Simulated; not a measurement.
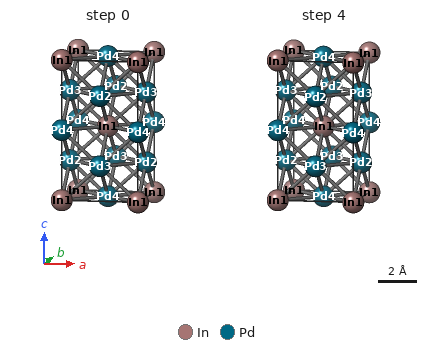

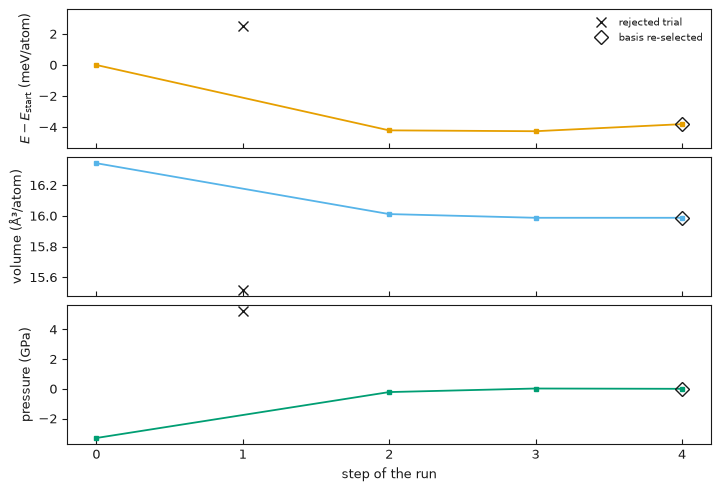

First and last geometry of a relaxation of a crystal of InPd3 (a generated structure, set up in I4/mmm), with the history of the run. The picture is a ball-and-stick view of the conventional cell (2 times the calculation's cell), seen slightly off an axis. Lengths and directions refer to the drawn axes.

Case: Tl → In on all its sites, cell and atoms relaxed.

The calculation used DFT r2SCAN, scalar-relativistic, plane waves, PAW.

Input file:
```yaml
crystal:
  lattice:
    - [-2.0796594503, 2.0796594503, 3.7787771933]
    - [2.0796594503, -2.0796594503, 3.7787771933]
    - [2.0796594503, 2.0796594503, -3.7787771933]
  atoms:
    - { symbol: In, position: [0.0, 0.0, 0.0] }
    - { symbol: Pd, position: [0.75, 0.25, 0.5] }
    - { symbol: Pd, position: [0.25, 0.75, 0.5] }
    - { symbol: Pd, position: [0.5, 0.5, 0.0] }
basis:
  ecutwfc: 500
kpoints:
  mp_grid: { grid: [14, 14, 14] }
hamiltonian:
  xc: r2scan
scf:
  occupations: { method: gaussian, width: 0.1 }
output:
  forces: true
  stress: true
  eigenvalues: true
relax:
  adjacent_minimum: "off"
  f_tol: 0.01
  max_steps: 60
  cell: { stress_tol: 0.1 }
```

Run as
```bash
dft run input.yaml --threads 1 --pin off --max-ram 2560MiB --backend cpu --events-out ev --progress --plain --runs-dir out
```

Q: Did the run converge, and what did it change?

A: It converged. The atoms keep their places relative to the cell (all moves are under 0.005 Å). The volume changes by −2.2 %, with a = b 4.159 → 4.122 Å (−0.9 %), c 7.558 → 7.527 Å (−0.4 %). Among the contacts that change: In1–Pd4 2.941 → 2.915 Å, Pd2–Pd3 2.941 → 2.915 Å, In1–Pd2 2.810 → 2.791 Å, Pd2–Pd4 2.810 → 2.791 Å. The space group stays I4/mmm (No. 139). After 2 accepted moves (4 points after the start) the energy has fallen by 3.8 meV per atom. All forces vanish by symmetry, so only the cell relaxes. The pressure goes from −3.31 to 0.00 GPa. The line search rejected the trial step at point 1 of the run. The SCF was repeated once at an unchanged geometry on a basis and grid sized afresh for the cell, which shifted the energy by 0.5 meV per atom at most.

Timing: the r2SCAN cell relaxation behind this (4 atoms in its input) needed 5.7 min (wall time) on one thread of AMD EPYC 7R32 (Zen 2), with a peak memory of 1.1 GiB. The host was shared, and the program was a development build.
